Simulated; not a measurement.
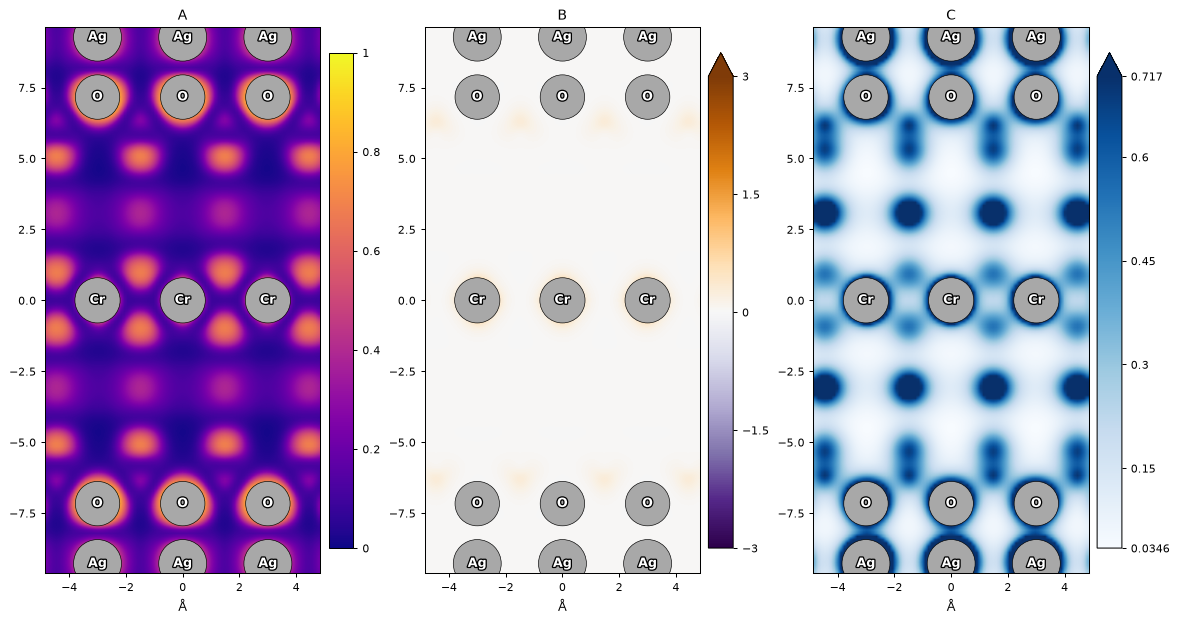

CrAgO₂: 3 fields on the (100) plane of the conventional cell, with unlabelled colour scales. Grey discs cover the atomic cores.

Space group R-3m; changed on purpose from its base cell (volume × 1.03, shape and atoms relaxed); computed pressure about −4 GPa in this cell; spin-polarised.

Theory: DFT PBEsol, scalar-relativistic, plane waves, PAW.

Question: The panels show electron localisation function, spin density and valence pseudo-density in some order. Assign them.

Answer: Panel A: electron localisation function. Panel B: spin density (confined to the magnetic sites and close to zero elsewhere). Panel C: valence pseudo-density. From the grid: Ag–O (2.11 Å): ρ at the midpoint is about 0.61 e/Å³; the ELF peaks at about 0.85 in the valence shell of O, 0.6 Å from its nucleus, and drops to about 0.15 between the two atoms; no localised pair shows between them.

A run of the PBEsol fixed-volume relaxation behind this (4 atoms in its input) took 67 s of wall time on one thread of Intel Xeon 6975P-C (Granite Rapids), with a peak memory of 0.7 GiB. The host was shared with other jobs. The program was a development build.
